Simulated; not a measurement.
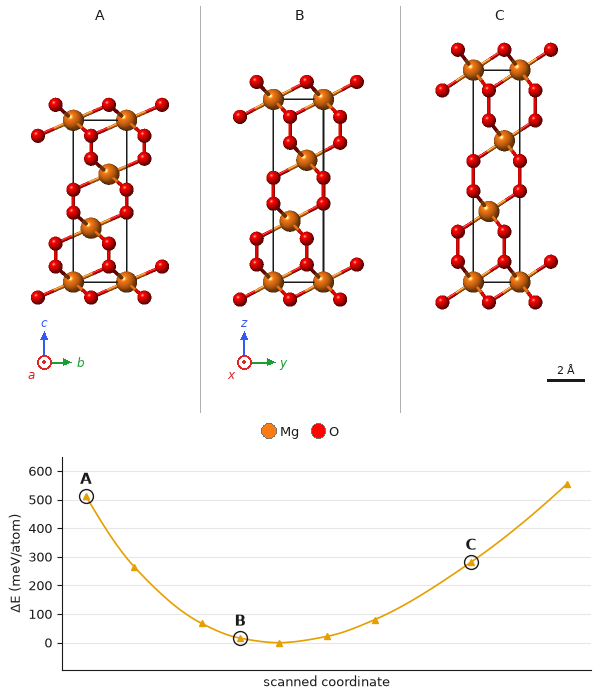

Frames of a one-coordinate scan of a crystal of MgO2 (R-3m). x, y and z are the Cartesian axes of the input. The picture is a ball-and-stick view of the conventional cell (3 times the calculation's cell), repeated 1 × 1 × 1 with one cell outlined, seen along the a axis. Lengths and directions refer to the drawn axes.

Level of theory: DFT r2SCAN, scalar-relativistic, plane waves, PAW. Set-up: plane-wave cutoff 500 eV; k-point mesh 12 × 12 × 12; occupations gaussian; smearing width 0.05 eV; no spin polarisation. Energies (free energies at the smearing named) are counted from the relaxed crystal.

Question: What is being scanned?

Answer: The ratio of the cell's length along z to its lengths across, counted as 1 for the reference, is changed at fixed volume (a c/a path), with the atoms kept at their fractional coordinates. In the frames the relative ratio is 0.80 (A), 0.96 (B), 1.20 (C). Of the computed points the lowest is at the relative ratio 1.00, 0 meV/atom. The distortion keeps the space group R-3m. At the relative ratio 1.30 the cell of the drawing goes a 3.157 → 2.893 Å, b 3.157 → 2.893 Å, c 10.386 → 12.371 Å. The band gap on the mesh, 3.16 eV in the reference, closes at 1.30.

Timing: 9 of the runs behind this (r2SCAN single point; inputs of 3 atoms) took 3.5 to 3.8 s of wall time each (median 3.6 s), on one thread of AMD EPYC 9R45 (Zen 5). Launch command: `dft run input.yaml --threads 1 --pin off --max-ram 2560MiB --backend cpu --events-out ev --progress --plain --runs-dir out`. The hosts were shared with other jobs. The program was a development build.
